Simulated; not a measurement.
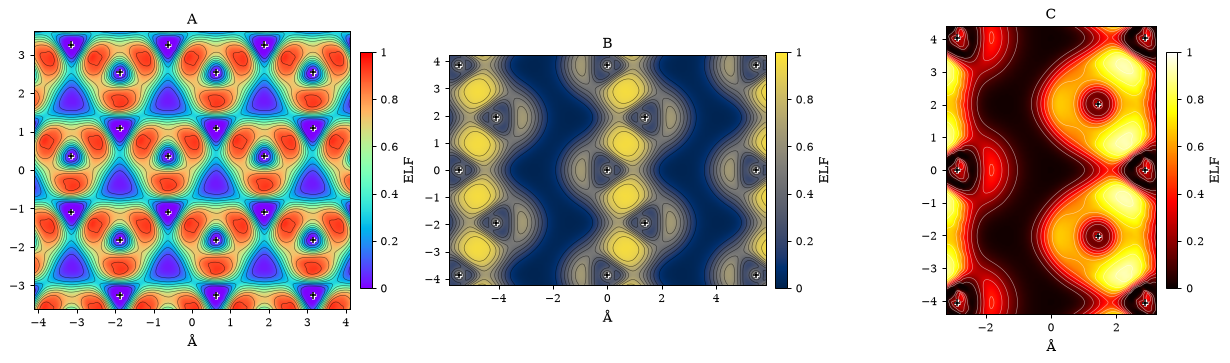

The electron localisation function of 3 systems, each on a plane through atoms (crosses mark nuclei in the plane).

The calculation used an electronic-structure code, DFT PBE, scalar-relativistic, plane waves, PAW.

System 1: BN, the (001) plane of the conventional cell. Space group R3m; a cell that goes back to a database of computed crystals (as listed there, or changed since), not necessarily the ambient phase.

```cif
data_structure
_symmetry_space_group_name_H-M 'P 1'
_symmetry_Int_Tables_number 1
_cell_length_a 2.5121
_cell_length_b 2.5121
_cell_length_c 12.5379
_cell_angle_alpha 90.000
_cell_angle_beta 90.000
_cell_angle_gamma 120.000
_cell_volume 68.52
loop_
_atom_site_label
_atom_site_type_symbol
_atom_site_fract_x
_atom_site_fract_y
_atom_site_fract_z
_atom_site_occupancy
B1 B 0.66667 0.33333 0.33289 1
B2 B 0.33333 0.66667 0.66622 1
B3 B 0.00000 0.00000 0.99956 1
N1 N 0.00000 0.00000 0.33288 1
N2 N 0.66667 0.33333 0.66621 1
N3 N 0.33333 0.66667 0.99954 1
```

System 2: AlAs, the (011) plane of the conventional cell. Space group F-43m.

```
Al As
1.0
     5.72761    0.00000    0.00000
     0.00000    0.00000   -5.72761
     0.00000    5.72761    0.00000
Al As
4 4
Direct
  0.50000 0.50000 0.00000
  0.00000 0.50000 0.50000
  0.00000 0.00000 0.00000
  0.50000 0.00000 0.50000
  0.75000 0.75000 0.25000
  0.25000 0.75000 0.75000
  0.25000 0.25000 0.25000
  0.75000 0.25000 0.75000
```

System 3: Si, the (110) plane of the conventional cell. Space group Fd-3m.

```xyz
8
Lattice="5.4698 0.0000 0.0000 0.0000 5.4698 0.0000 0.0000 0.0000 5.4698" Properties=species:S:1:pos:R:3 pbc="T T T"
Si    1.3674    4.1023    4.1023
Si    4.1023    1.3674    4.1023
Si    4.1023    4.1023    1.3674
Si    1.3674    1.3674    1.3674
Si    0.0000    2.7349    2.7349
Si    2.7349    0.0000    2.7349
Si    2.7349    2.7349    0.0000
Si    0.0000    0.0000    0.0000
```

Question: Match each panel to its system.

Answer: Panel A is system 1, BN: the plane holds B and N. B–N (1.45 Å): the ELF peaks at about 0.95 between the atoms: a shared but strongly polarised pair. Panel B is system 3, Si: the plane holds Si. Si–Si (2.37 Å): the ELF peaks at about 0.95 between the atoms: a shared electron pair. Panel C is system 2, AlAs: the plane holds Al and As. Al–As (2.48 Å): the ELF peaks at about 0.90 between the atoms, as expected for a covalent bond.

Timing: 3 timed runs behind this (PBE cell relaxation; inputs of 2 atoms) needed 8.6 to 9 s of wall time each, on one thread of various Arm Neoverse processors. Launch command of the longest: `dft run input.yaml --threads 1 --pin off --max-ram 2560MiB --backend cpu --events-out ev --progress --plain --runs-dir out`. The hosts were shared, and the program was a development build.
